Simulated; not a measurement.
# Geometry relaxation, with input and output: MgS

The run: geometry relaxation of MgS (Fm-3m, 2 atoms in the cell). Method and program: DFT, PBE, plane waves, PAW, no spin polarisation.

The structure derives from an entry of the Crystallography Open Database. Figures and captions count atoms from 1; the log counts them from 0 in places.

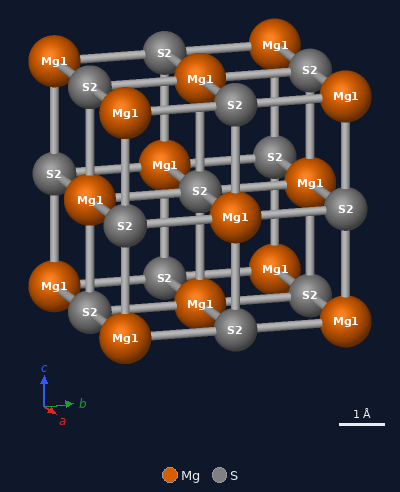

The structure as given in the input (ball-and-stick view of the cell 4 times as large as that of the calculation, set on its symmetry axes, seen slightly off an axis; atoms are numbered from 1 in the order of the input). Near neighbours in the crystal (not all of them lie inside the picture): Mg has 6 S at 2.60 Å; S has 6 Mg at 2.60 Å.

The input
```yaml
crystal:
  lattice:
    - [0.0, 2.60165, 2.60165]
    - [2.60165, 0.0, 2.60165]
    - [2.60165, 2.60165, 0.0]
  atoms:
    - { symbol: Mg, position: [0.0, 0.0, 0.0] }
    - { symbol: S, position: [0.5, 0.5, 0.5] }
basis:
  ecutwfc: 420
kpoints:
  mp_grid: { grid: [4, 4, 4] }
hamiltonian:
  xc: pbe
scf:
  occupations: { method: gaussian, width: 0.02 }
output:
  forces: true
  stress: true
  eigenvalues: true
  write_density: true
  write_potential: true
  elf: true
  volumetric_format: npy
relax:
  adjacent_minimum: "off"
  f_tol: 0.005
  max_steps: 80
  cell: { stress_tol: 0.05 }
```

Launched with:
```bash
dft run input.yaml --threads 1 --pin off --max-ram 2560MiB --backend cpu --events-out ev --progress --plain --runs-dir out
```

The program's output
```
Engine: dft, aarch64-unknown-linux-gnu
Pseudopotentials: kind: paw
Pseudopotential: Mg, paw, valence charge 10, recommended cutoff 420 eV (normal), Mg.paw
Pseudopotential: S, paw, valence charge 6, recommended cutoff 420 eV (normal), S.paw
Functional definition: PBE
  parameter kappa = 0.804
  parameter beta = 0.06672455060314922
  exchange = pbe_x(kappa = kappa, mu = beta*pi^2/3)
  correlation = pbe_c(beta = beta)
Crystal: 2 atoms, lattice volume = 35.219 Å³
Basis set: ecut = 420 eV, 701 PW (Γ), exchange–correlation on 50×50×50 points (8 copies of the dense FFT grid, shifted against one another)
Bands: 12, of which v1, the nominal top of the filled ones, is band 8 counted from 1 (7 counted from 0)
Symmetry: 48 space group operations
Space group: Fm-3m (ITA 225), of the structure as read, at distance tolerance 3.3e-5 Å
k-points: 8 of 64
Non-local potential: Mg, projectors of the file, l = 0: 3, l = 1: 2, l = 2: 1
Non-local potential: S, projectors of the file, l = 0: 2, l = 1: 2, l = 2: 2
PAW form: soft (Blöchl's): semilocal exchange-correlation on the pseudo side does not see the compensation charge
PAW one-centre angular grid: Mg, 110 points (default); XC on 64 Gauss nodes
PAW one-centre angular grid: S, 110 points (default); XC on 64 Gauss nodes
Initial density: superposition of atomic densities (neutral atoms: chi_scale 0, normalization atom), corrected by the library's trained network
Initial wavefunctions: pseudopotential atomic-orbital guess
Functional: x = pbe(κ = 0.804, μ = 0.2195149727645171), c = pbe(β = 0.06672455060314922)
SCF iter   1: F=—  HF=-2828.699495 eV  |F-HF|=—  |Δ(HF+E_count)|=         —  Δρ=1.26e-3  dr2=9.49e-4  ethr=1.77e-3  ⟨swp⟩=7.1  Hψ=611  notcnv=0
preconditioner: auto → none  [insulator: Δε(μ)=2.782 eV  Ē_g=11.722 eV  σ=0.020 eV  W_gap=1.00  n_scr=8 (ndim 8)  ℏωp=17.7 eV  f_vac=0.000  D(μ)=0.00/eV (n_scr^D=0)  ε∞_Penn≈3.3]
SCF iter   2: F=—  HF=-2828.699282 eV  |F-HF|=—  |Δ(HF+E_count)|=   2.13e-4  Δρ=4.95e-4  dr2=1.21e-4  ethr=5.93e-6  ⟨swp⟩=2.0  Hψ=223  notcnv=0
SCF iter   3: F=—  HF=-2828.699250 eV  |F-HF|=—  |Δ(HF+E_count)|=   3.27e-5  Δρ=1.49e-4  dr2=7.66e-6  ethr=7.55e-7  ⟨swp⟩=2.0  Hψ=121  notcnv=0
SCF iter   4: F=—  HF=-2828.699277 eV  |F-HF|=—  |Δ(HF+E_count)|=   2.79e-5  Δρ=7.24e-5  dr2=2.88e-6  ethr=4.79e-8  ⟨swp⟩=2.0  Hψ=128  notcnv=0
SCF iter   5: F=—  HF=-2828.699277 eV  |F-HF|=—  |Δ(HF+E_count)|=   4.75e-7  Δρ=4.18e-5  dr2=1.01e-6  ethr=1.80e-8  ⟨swp⟩=1.0  Hψ=96  notcnv=0
SCF iter   6: F=—  HF=-2828.699277 eV  |F-HF|=—  |Δ(HF+E_count)|=   2.79e-7  Δρ=1.77e-5  dr2=1.82e-7  ethr=6.28e-9  ⟨swp⟩=2.0  Hψ=120  notcnv=0
SCF iter   7: F=-2828.699277 eV  HF=-2828.699277 eV  |F-HF|=5.06e-9  |Δ(HF+E_count)|=   6.12e-8  Δρ=3.47e-6  dr2=7.06e-9  ethr=6.25e-10  ⟨swp⟩=8.5  Hψ=478  notcnv=0
SCF 1 converged in 7 iterations: F = -2828.699277 eV  dr2 = 7.06e-9
  greatest PAW one-centre occupation: 1.000 electrons in one spin orbital (limit 2), on the Mg atom at site 0 (counted from 0), in its partial waves of l = 0
relax step   1: F+E_penalty+E_count = -2828.69927666 eV  Δ(F+E_penalty+E_count) = +0.000e0 eV  max|allowed force component| = 1.504e-30 eV/Å  Δτ_max = 0.0000 Å  P = +1.535 GPa  Ω = 35.219 Å³  (7 SCF iters, dr2 threshold 1.00e-7 eV, accepted)
Crystal: 2 atoms, lattice volume = 35.818 Å³
Basis set: ecut = 420 eV, 725 PW (Γ), exchange–correlation on 50×50×50 points (8 copies of the dense FFT grid, shifted against one another)
Initial density: handed on by an earlier stage of this run
Initial wavefunctions: those handed on with the density
iter 1 solved again at ethr=7.17e-7 eV; its pass at ethr=3.10e-3 eV (dr2=1.15e-4 eV) is discarded
SCF iter   1: F=—  HF=-2828.702552 eV  |F-HF|=—  |Δ(HF+E_count)|=         —  Δρ=4.81e-4  dr2=1.07e-4  ethr=7.17e-7  ⟨swp⟩=2.0  Hψ=689  notcnv=0
preconditioner: auto → none  [insulator: Δε(μ)=2.732 eV  Ē_g=11.618 eV  σ=0.020 eV  W_gap=1.00  n_scr=8 (ndim 8)  ℏωp=17.5 eV  f_vac=0.000  D(μ)=0.00/eV (n_scr^D=0)  ε∞_Penn≈3.3]
SCF iter   2: F=—  HF=-2828.702527 eV  |F-HF|=—  |Δ(HF+E_count)|=   2.43e-5  Δρ=2.22e-4  dr2=1.77e-5  ethr=6.67e-7  ⟨swp⟩=2.0  Hψ=160  notcnv=0
SCF iter   3: F=—  HF=-2828.702525 eV  |F-HF|=—  |Δ(HF+E_count)|=   2.55e-6  Δρ=4.77e-5  dr2=8.29e-7  ethr=1.10e-7  ⟨swp⟩=2.4  Hψ=131  notcnv=0
SCF iter   4: F=-2828.702525 eV  HF=-2828.702525 eV  |F-HF|=1.10e-8  |Δ(HF+E_count)|=   2.43e-7  Δρ=1.23e-5  dr2=4.27e-8  ethr=1.25e-9  ⟨swp⟩=9.1  Hψ=667  notcnv=0
SCF 2 converged in 4 iterations: F = -2828.702525 eV  dr2 = 4.27e-8
relax step   2: F+E_penalty+E_count = -2828.70252499 eV  Δ(F+E_penalty+E_count) = -3.248e-3 eV  max|allowed force component| = 9.138e-30 eV/Å  Δτ_max = 0.0000 Å  P = +0.231 GPa  Ω = 35.818 Å³  energy of the carried Pulay correction = -1.617e-5 eV  (4 SCF iters, dr2 threshold 2.00e-7 eV, accepted)
Crystal: 2 atoms, lattice volume = 35.926 Å³
iter 1 solved again at ethr=2.17e-8 eV; its pass at ethr=3.10e-3 eV (dr2=3.47e-6 eV) is discarded
SCF iter   1: F=—  HF=-2828.702588 eV  |F-HF|=—  |Δ(HF+E_count)|=         —  Δρ=8.47e-5  dr2=3.21e-6  ethr=2.17e-8  ⟨swp⟩=2.0  Hψ=670  notcnv=0
preconditioner: auto → none  [insulator: Δε(μ)=2.724 eV  Ē_g=11.600 eV  σ=0.020 eV  W_gap=1.00  n_scr=8 (ndim 8)  ℏωp=17.5 eV  f_vac=0.000  D(μ)=0.00/eV (n_scr^D=0)  ε∞_Penn≈3.3]
SCF iter   2: F=—  HF=-2828.702602 eV  |F-HF|=—  |Δ(HF+E_count)|=   1.40e-5  Δρ=4.14e-5  dr2=6.03e-7  ethr=2.01e-8  ⟨swp⟩=2.0  Hψ=160  notcnv=0
SCF iter   3: F=-2828.702602 eV  HF=-2828.702602 eV  |F-HF|=1.01e-8  |Δ(HF+E_count)|=   1.06e-8  Δρ=7.00e-6  dr2=1.43e-8  ethr=8.32e-10  ⟨swp⟩=9.1  Hψ=668  notcnv=0
SCF 3 converged in 3 iterations: F = -2828.702602 eV  dr2 = 1.43e-8
relax step   3: F+E_penalty+E_count = -2828.70260219 eV  Δ(F+E_penalty+E_count) = -7.720e-5 eV  max|allowed force component| = 3.533e-30 eV/Å  Δτ_max = 0.0000 Å  P = +0.007 GPa  Ω = 35.926 Å³  energy of the carried Pulay correction = -1.906e-5 eV  (3 SCF iters, dr2 threshold 1.33e-7 eV, accepted)
Initial wavefunctions: pseudopotential atomic-orbital guess (no wavefunctions were taken with the density)
iter 1 solved again at ethr=9.00e-6 eV; its pass at ethr=3.10e-3 eV (dr2=1.44e-3 eV) is discarded
SCF iter   1: F=—  HF=-2828.702603 eV  |F-HF|=—  |Δ(HF+E_count)|=         —  Δρ=2.14e-5  dr2=3.15e-8  ethr=9.00e-6  ⟨swp⟩=2.0  Hψ=769  notcnv=0
eigensolver tolerance schedule: the retry pair's looser diagonalisation over-reported the residual by 45778.68 of it (diagonalisation noise at an unbounded share of the residual, at the tolerance the schedule requests for it); recorded, not acted on — ethr = c·dr2/N_el stays at c = 1.0e-1
preconditioner: auto → none  [insulator: Δε(μ)=2.723 eV  Ē_g=11.600 eV  σ=0.020 eV  W_gap=1.00  n_scr=8 (ndim 8)  ℏωp=17.5 eV  f_vac=0.000  D(μ)=0.00/eV (n_scr^D=0)  ε∞_Penn≈3.3]
SCF iter   2: F=—  HF=-2828.702622 eV  |F-HF|=—  |Δ(HF+E_count)|=   1.85e-5  Δρ=1.25e-5  dr2=3.58e-8  ethr=1.97e-10  ⟨swp⟩=3.1  Hψ=197  notcnv=0
SCF iter   3: F=—  HF=-2828.702622 eV  |F-HF|=—  |Δ(HF+E_count)|=   1.90e-7  Δρ=7.64e-6  dr2=6.44e-9  ethr=1.97e-10  ⟨swp⟩=2.0  Hψ=117  notcnv=0
SCF iter   4: F=—  HF=-2828.702622 eV  |F-HF|=—  |Δ(HF+E_count)|=   1.82e-7  Δρ=1.43e-6  dr2=1.06e-9  ethr=4.02e-11  ⟨swp⟩=2.0  Hψ=128  notcnv=0
SCF iter   5: F=—  HF=-2828.702622 eV  |F-HF|=—  |Δ(HF+E_count)|=  1.51e-10  Δρ=6.08e-7  dr2=2.02e-10  ethr=6.65e-12  ⟨swp⟩=2.0  Hψ=118  notcnv=0
SCF iter   6: F=—  HF=-2828.702622 eV  |F-HF|=—  |Δ(HF+E_count)|=  6.28e-11  Δρ=1.99e-7  dr2=2.16e-11  ethr=1.26e-12  ⟨swp⟩=2.1  Hψ=115  notcnv=0
SCF iter   7: F=-2828.702622 eV  HF=-2828.702622 eV  |F-HF|=4.55e-13  |Δ(HF+E_count)|=  6.82e-12  Δρ=4.57e-8  dr2=1.16e-12  ethr=1.00e-12  ⟨swp⟩=5.0  Hψ=342  notcnv=0
SCF 4 converged in 7 iterations: F = -2828.702622 eV  dr2 = 1.16e-12
relax step   4: F+E_penalty+E_count = -2828.70262193 eV  Δ(F+E_penalty+E_count) = -1.974e-5 eV  max|allowed force component| = 1.783e-30 eV/Å  Δτ_max = 0.0000 Å  P = +0.007 GPa  Ω = 35.926 Å³  stress off target by 6.58e-3 GPa  SCF on the basis re-selected at this cell (its energy is not comparable with the rows above)  (7 SCF iters)
```

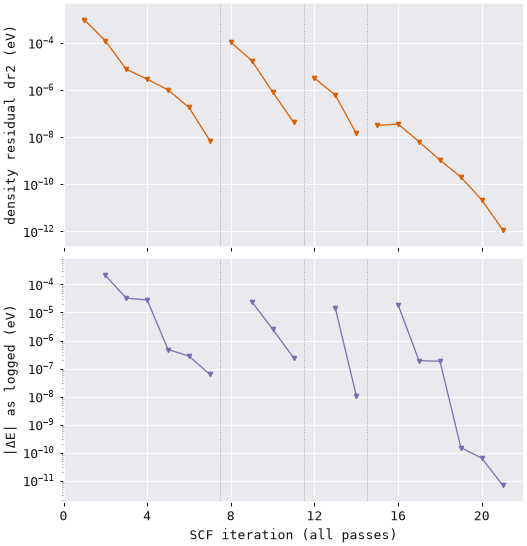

Convergence of the self-consistent field: density residual dr2 and size of the energy change against the SCF iteration. The dotted lines part the SCF passes of the relaxation: geometry steps, rejected trials and re-solves on a re-selected basis. The passes take 7, 4, 3 and 7 iterations.

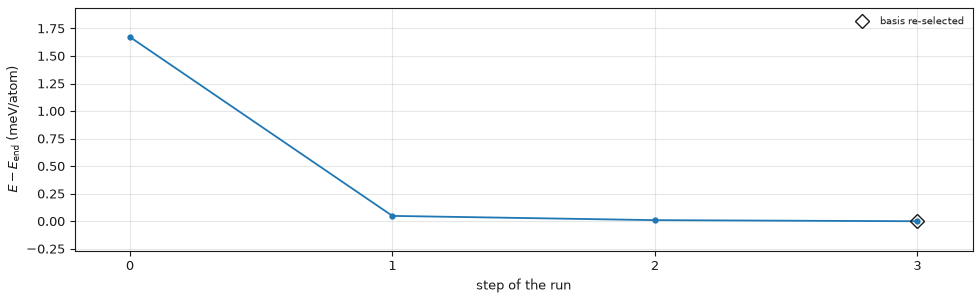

Progress of the relaxation, step by step (the first geometry is step 0 here and step 1 in the log).

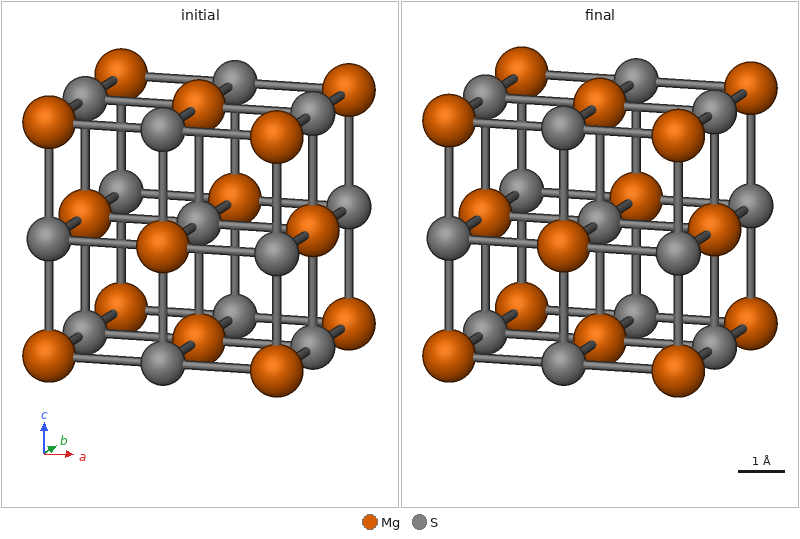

Before (left) and after (right) the relaxation, at one scale (ball-and-stick view of the cell 4 times as large as that of the calculation, set on its symmetry axes, seen slightly off an axis). After 2 geometry steps the energy has fallen by 1.7 meV per atom. All forces vanish by symmetry, so only the cell relaxes. Pressure: 1.53 GPa at the start and 0.01 GPa at the end. No atom moves by more than 0.005 Å relative to the cell. The volume changes by +2.0 %, with a = b = c 5.203 → 5.238 Å (+0.7 %). Distances before and after: Mg1–S2 2.602 → 2.619 Å. The space group stays Fm-3m (No. 225). A last SCF at the same geometry on a re-selected plane-wave basis shifts the energy by next to nothing (0.0 meV per atom). (Atoms are counted from 1 in the order of the input.)

```
basis re-selected at this cell: Δ(F+E_penalty+E_count) = -1.974e-5 eV, ΔP = -0.001 GPa vs the last step (what re-selecting the basis moved, of the pressure what is left beyond the Pulay correction that the steps carried, after the strain that the cell walked since its last selection, with what the two solves' SCF thresholds leave and, on support functions, any second-order correction that the steps lacked; it is no measure of the basis error at this ecutwfc). This SCF's stress stands 6.58e-3 GPa from its target on what of the cell is left free (relax.cell.stress_tol is 5.00e-2 GPa) and its largest allowed force component is 1.78e-30 eV/Å (relax.f_tol is 5.00e-3 eV/Å): within both
SCF converged after 7 iterations
Free energy (F): -2828.702622 eV
Harris-Foulkes:  -2828.702622 eV  (|F-HF|=4.55e-13)
Internal energy: -2828.702622 eV  (E = F + TS)
E sigma→0 (E₀):  -2828.702622 eV
Fermi energy:    7.551280 eV
--- Per-component energies (eV) ---
  E_band       = -335.314541
  E_kinetic    = 185.053775
  E_local      = -1675.929280  (includes V_loc(G=0)·N_el)
  E_nonlocal   = 123.330247
  E_hartree    = 596.428698
  E_xc         = -127.584571
  E_vxc        = -126.817090  (∫ρ·V_xc dr)
  E_paw        = -893.151602  (= ΣΔE_a)
  E_vpaw       = -33.809593  (= ΣTr[D̂ρ^β])
  E_aug_tail   = -0.000001  (compensation charges beyond the density's cutoff)
  E_ewald      = -1036.849887
  E_smearing   = -0.000000  (= −TS)
  E_closure    = -0.000000  (closes the sum)
  Σ components = -2828.702622   (vs F -2828.702622, Δ=0.00e0)
--- Forces (eV/Å), atoms counted from 1 ---
  atom   1  Mg    -0.00000000     0.00000000    -0.00000000
  atom   2  S      0.00000000    -0.00000000     0.00000000
  max |Σ_I F_I| component: 3.27e-30 eV/Å
--- Stress (GPa, compression-positive) ---
        0.006576      -0.000000      -0.000000
       -0.000000       0.006576      -0.000000
       -0.000000      -0.000000       0.006576
  P = ⅓ Tr σ = 0.0066 GPa (0.066 kbar)
--- Band table (eV; the first three rows and the last of 8) ---
  k-point 0: bands = ["-68.6256", "-35.3771", "-35.3771", "-35.3771", "-6.3658", "6.1897", "6.1897", "6.1897", "9.7461", "14.1001", "14.1001", "14.1001"]
  k-point 1: bands = ["-68.6255", "-35.3801", "-35.3775", "-35.3775", "-5.8205", "3.4279", "5.8800", "5.8800", "11.0628", "13.9417", "13.9417", "14.3627"]
  k-point 2: bands = ["-68.6253", "-35.3831", "-35.3779", "-35.3779", "-5.0993", "1.4564", "5.6206", "5.6206", "10.6934", "13.0378", "13.0378", "16.0880"]
  k-point 7: bands = ["-68.6252", "-35.3809", "-35.3809", "-35.3794", "-4.7051", "3.0450", "3.0450", "3.8816", "11.3470", "14.0808", "14.0808", "14.1523"]
--- Relaxed structure (3 steps of the walk, 3 accepted, 1 SCFs on fresh bases) ---
  F+E_penalty+E_count = -2828.70262193 eV   max|allowed force component| = 1.783e-30 eV/Å   (the final SCF, on the basis selected at the relaxed cell)
  cell:  # Å, volume = 35.9258 Å³
    - [-2.5475479449141007e-34, 2.618938630690205, 2.618938630690205]
    - [2.618938630690205, -1.0192124781128142e-34, 2.618938630690205]
    - [2.618938630690205, 2.618938630690205, -2.5986397367767512e-33]
  atoms:
    - { symbol: Mg, position: [-1.012091305822328e-36, 8.193120094695071e-37, 1.5904291948723746e-36] }
    - { symbol: S, position: [0.5, 0.5, 0.5] }
```

Trajectory as extended XYZ (Å, eV, eV/Å), 4 frames, from step=1 to step=4
```
2
Lattice="0.0000 2.6016 2.6016 2.6016 0.0000 2.6016 2.6016 2.6016 0.0000" Properties=species:S:1:pos:R:3:forces:R:3 step=1 energy=-2828.69928 pressure_GPa=1.53
Mg    0.0000    0.0000    0.0000    0.0000   0.0000   0.0000
S     2.6016    2.6016    2.6016    0.0000   0.0000   0.0000
2
Lattice="0.0000 2.6163 2.6163 2.6163 0.0000 2.6163 2.6163 2.6163 0.0000" Properties=species:S:1:pos:R:3:forces:R:3 step=2 energy=-2828.70253 pressure_GPa=0.23
Mg    0.0000    0.0000    0.0000    0.0000   0.0000   0.0000
S     2.6163    2.6163    2.6163    0.0000   0.0000   0.0000
2
Lattice="0.0000 2.6189 2.6189 2.6189 0.0000 2.6189 2.6189 2.6189 0.0000" Properties=species:S:1:pos:R:3:forces:R:3 step=3 energy=-2828.70260 pressure_GPa=0.01
Mg    0.0000    0.0000    0.0000    0.0000   0.0000   0.0000
S     2.6189    2.6189    2.6189    0.0000   0.0000   0.0000
2
Lattice="0.0000 2.6189 2.6189 2.6189 0.0000 2.6189 2.6189 2.6189 0.0000" Properties=species:S:1:pos:R:3:forces:R:3 step=4 energy=-2828.70262 pressure_GPa=0.01
Mg    0.0000    0.0000    0.0000    0.0000   0.0000   0.0000
S     2.6189    2.6189    2.6189    0.0000   0.0000   0.0000
```

Results in brief

- outcome: converged
- space group (tolerance 0.01 Å): Fm-3m (225)
- electrons treated: 16
- free energy: −2828.7026 eV
- Fermi energy: 7.551 eV
- gap on the k-point mesh: 2.72 eV
- pressure: 0.01 GPa
- final volume: 35.93 Å³
- largest force (length of the vector) at the end: under 0.001 eV/Å
- final cell: a = 3.704 Å, b = 3.704 Å, c = 3.704 Å, α = 60.00°, β = 60.00°, γ = 60.00°
- hardware: 1 thread of Arm Neoverse N1, 98 GiB of memory available, shared host
- wall time: 3.5 s
- peak memory: 0.27 GiB

These settings are looser than, or depart from, a standard set-up, so the numbers are not reference values for this system.
